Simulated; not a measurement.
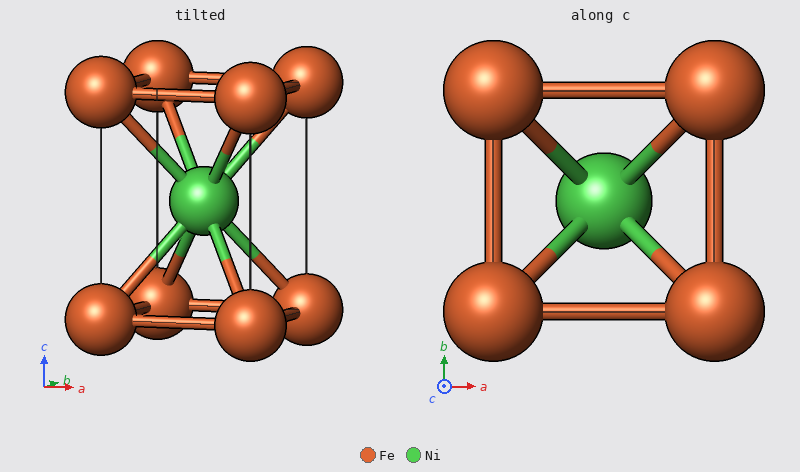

We look at a ball-and-stick model of the crystal slightly off an axis and along the c axis. The wireframe shows the conventional unit cell. Cell: a = 2.47 Å, b = 2.47 Å, c = 3.53 Å, α = 90.00°, β = 90.00°, γ = 90.00°.

The initial geometry was a structure as deposited in the Crystallography Open Database. Earlier steps of the study, as a rule a relaxation of our own, may have changed the cell and positions, so they can lie some per cent off the listed ones. A calculation with the program used it as input.

### Explain the picture.

The structure is one of FeNi. It is primitive tetragonal, space group P4/mmm (No. 123). The prototype is CuAu (L1₀) type. Atoms per cell: 2 (1 Fe, 1 Ni). About every Fe there are eight Ni and four Fe in a cuboctahedral arrangement (about 2.5 Å to Ni, 2.5 Å to Fe). The neighbours of Ni are eight Fe and four Ni in a cuboctahedral arrangement (about 2.5 Å to Fe, 2.5 Å to Ni). The bonds build a three-dimensional framework.

Setup: DFT PBEsol, scalar-relativistic, plane waves, PAW; a plane-wave cutoff of 420 eV, k-grid 16×16×12, Gaussian smearing of 0.1 eV, collinear spins.

### Which atoms carry magnetic moments in this run, and how do they order?

The state reached is ferromagnetic. Sizes: Fe 2.5 μB and Ni 0.7 μB; net moment 3.2 μB in the run's cell of 2 atoms.

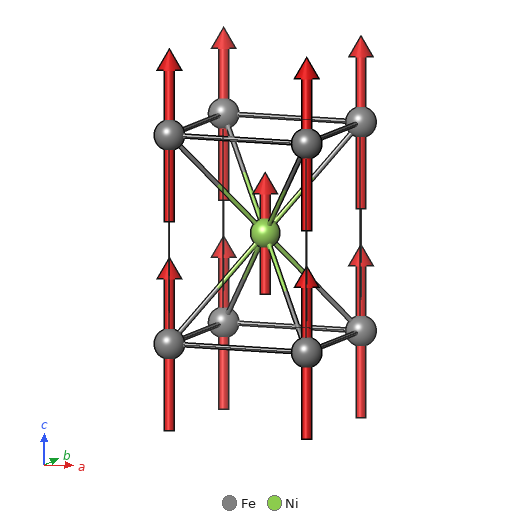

Site moments above 0.25 μB as arrows, small induced ones on non-metal atoms left out (red along the largest or up, blue against, purple across). The run's cell of 2 atoms is drawn.

### What is the band gap, if any?

No gap: in this calculation bands cross the Fermi level.

### Predict the Bader charges.

Fe +0.24 e; Ni -0.24 e.

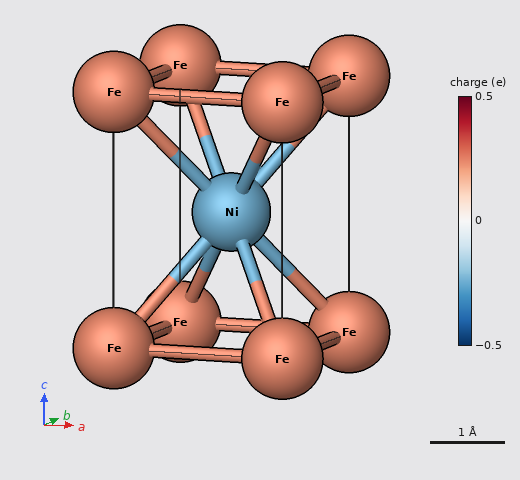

The atoms coloured by those charges. The run's cell of 2 atoms is drawn.

### Is the structure relaxed at this level of theory?

Yes. All forces vanish to within 0.01 eV/Å. The pressure is 0.0 GPa, close to zero.

Time and hardware: the run behind this (2 atoms in its input, 2 SCF iterations) needed 52 s of wall time on one thread of Arm Neoverse V2, with a peak memory of 0.61 GiB. The command was `dft run input.yaml --threads 1 --pin off --max-ram 2560MiB --backend cpu --events-out ev --progress --plain --runs-dir out`. The host was shared, so the time is rough. The program was a development build.
